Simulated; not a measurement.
```
Au Cu Yb
1.0
     0.00000   -7.14064    0.00000
     7.14064    0.00000    0.00000
     0.00000    0.00000    7.14064
Au Cu Yb
4 15 4
Direct
  0.25174 0.74961 0.24961
  0.74961 0.25174 0.24961
  0.24974 0.24974 0.74974
  0.74961 0.74961 0.75174
  0.37401 0.37401 0.37714
  0.87714 0.37401 0.87401
  0.37401 0.87714 0.87401
  0.12309 0.87816 0.62309
  0.62546 0.37530 0.62327
  0.12327 0.37530 0.12546
  0.62483 0.87388 0.12483
  0.87816 0.12309 0.62309
  0.37530 0.62546 0.62327
  0.87388 0.62483 0.12483
  0.37530 0.12327 0.12546
  0.12309 0.12309 0.37816
  0.62483 0.62483 0.37388
  0.12327 0.62546 0.87530
  0.62546 0.12327 0.87530
  0.99833 0.99833 0.00674
  0.49919 0.49919 0.99919
  0.99833 0.50674 0.49833
  0.50674 0.99833 0.49833
```

Computed without spin polarisation; no Hubbard U on the f states and no spin–orbit coupling.

Theory: DFT PBE, scalar-relativistic, plane waves, PAW.

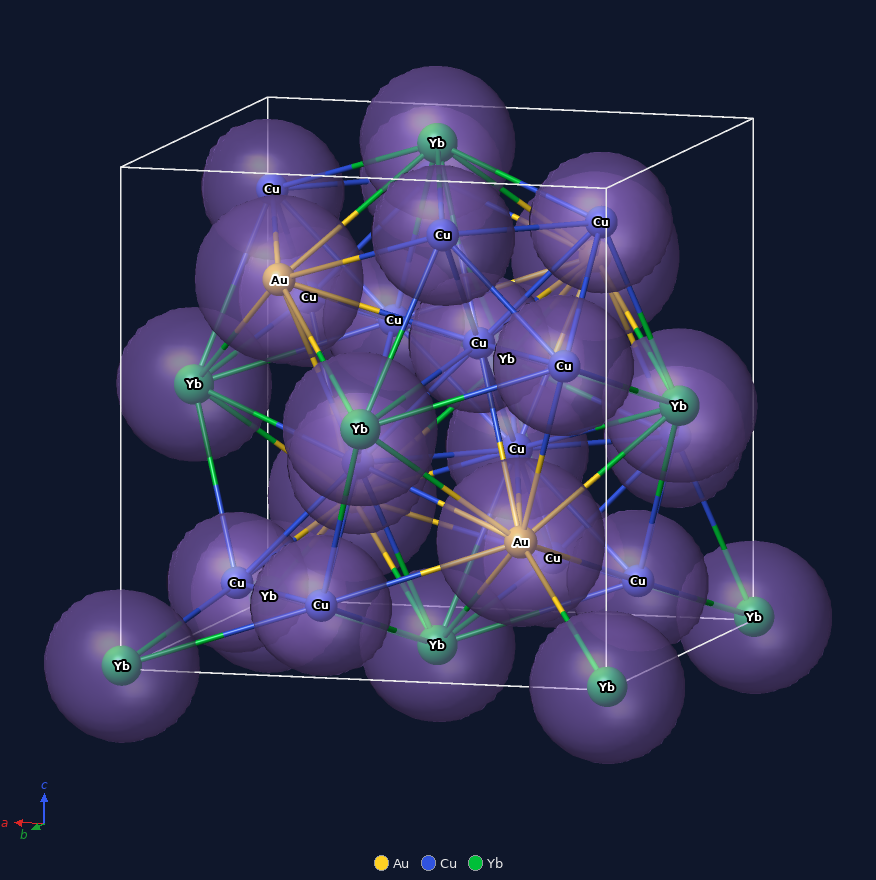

Yb4Cu15Au4 (cell with a defect). Isosurface of the valence electron density at 0.4 e/Å³ (purple), seen at an oblique angle. Sticks mark near contacts.

Core electrons are frozen (PAW), and the valence fields are smoothed inside the atomic spheres.

Q: How is the density connected at this value?

A: At this value the density breaks into separate islands; it holds about 90 % of the electrons treated as valence (semicore included). It bridges none of the near contacts. It is pinched off along the sampled Cu–Cu (2.47 Å), Yb–Cu (2.93 Å), Cu–Au (2.94 Å) and Yb–Au (3.07 Å) contacts. On the grid the lowest density along these lines, outside the cores, is 0.31 e/Å³ (Cu–Cu, 2.47 Å), 0.16 e/Å³ (Yb–Cu, 2.93 Å), 0.21 e/Å³ (Cu–Au, 2.94 Å) and 0.17 e/Å³ (Yb–Au, 3.07 Å).

Timing: the PBE relaxation behind this (23 atoms in its input) took 86 s of wall time on 8 threads of Intel Xeon Platinum 8259CL (Skylake/Cascade Lake), with a peak memory of 3 GiB. The command was `dft run input.yaml --threads 8 --pin off --max-ram 14336MiB --backend cpu --events-out ev --progress --plain --runs-dir out`. The host was shared, so the time is rough. The program was a development build.
